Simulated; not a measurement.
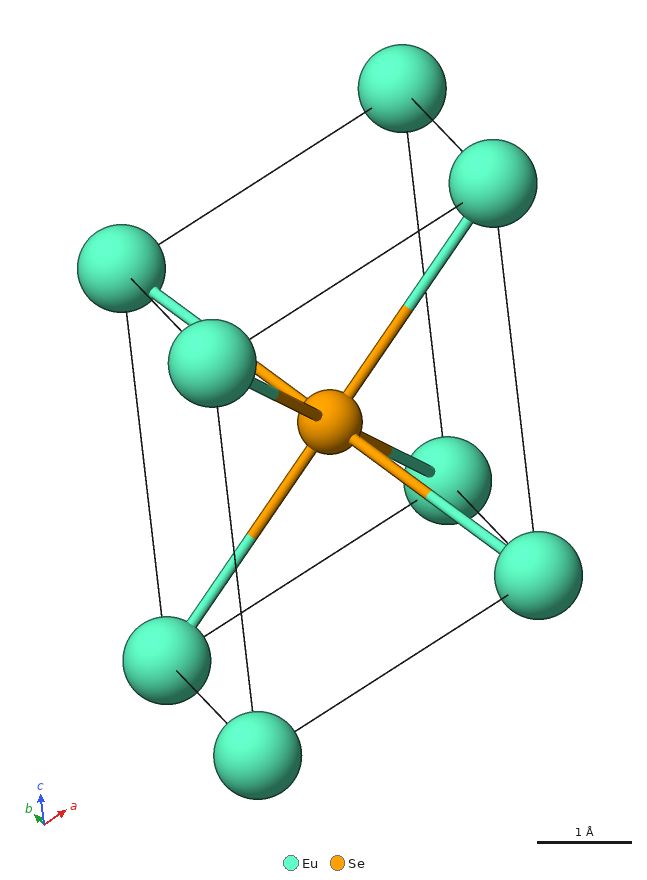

The image is a ball-and-stick drawing of a crystal, viewed slightly off an axis. The box is the simulation cell; atoms on or close to its faces, edges and corners are drawn wherever they repeat.

The run was set up as follows:
```yaml
crystal:
  lattice:
    - [0.0, 3.100669, 3.100669]
    - [3.100669, 0.0, 3.100669]
    - [3.100669, 3.100669, 0.0]
  atoms:
    - { symbol: Eu, position: [0.0, 0.0, 0.0], spin: 6.92 }
    - { symbol: Se, position: [0.5, 0.5, 0.5] }
kpoints:
  mp_grid: { grid: [5, 5, 5], shift: [0, 0, 0] }
magnetization:
  spin_polarized: true
scf:
  occupations: { method: gaussian, width: 0.0871 }
hamiltonian:
  pseudopotentials: { kind: paw }
  xc: pbe0
basis:
  ecutwfc: 420
  fft_grid_basis: typed
output:
  forces: true
  stress: true
  eigenvalues: true
  bader: true
  populations: true
  elf: true
  write_potential: true
  volumetric_format: npy
  dos:
    e_range: [-12, 8]
    de: 0.05
    projected: { site_lists: { Eu: [Eu], Se: [Se] } }
```

Run with DFT, PAW plane waves, PBE0 and these settings: plane waves up to 420 eV, a 5×5×5 k-point mesh, Gaussian smearing of 0.087 eV, collinear spins. The state is ferromagnetic.

What net charge does each kind of atom have (Bader)?

Answer. Eu +1.44 e; Se -1.44 e.

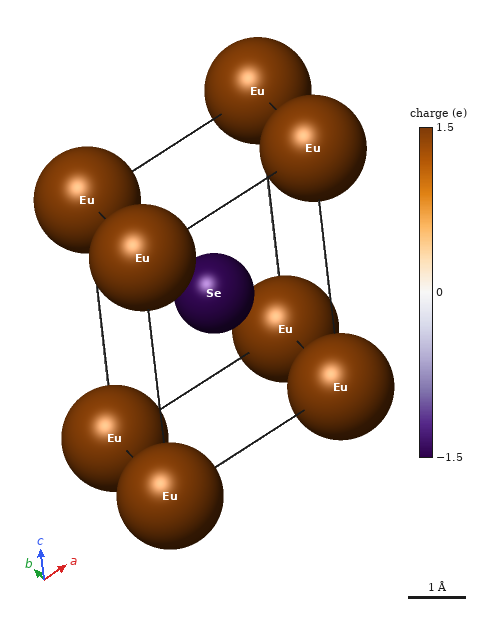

The atoms coloured by those charges.

The geometry is that of a structure as deposited in the Crystallography Open Database, scaled to 101.1 % of the listed volume, without relaxation. An electronic-structure calculation with the program was run on it.

The run behind this (2 atoms in its input) needed 84 s of wall time on 2 threads (processor not recorded). The program was a development build.
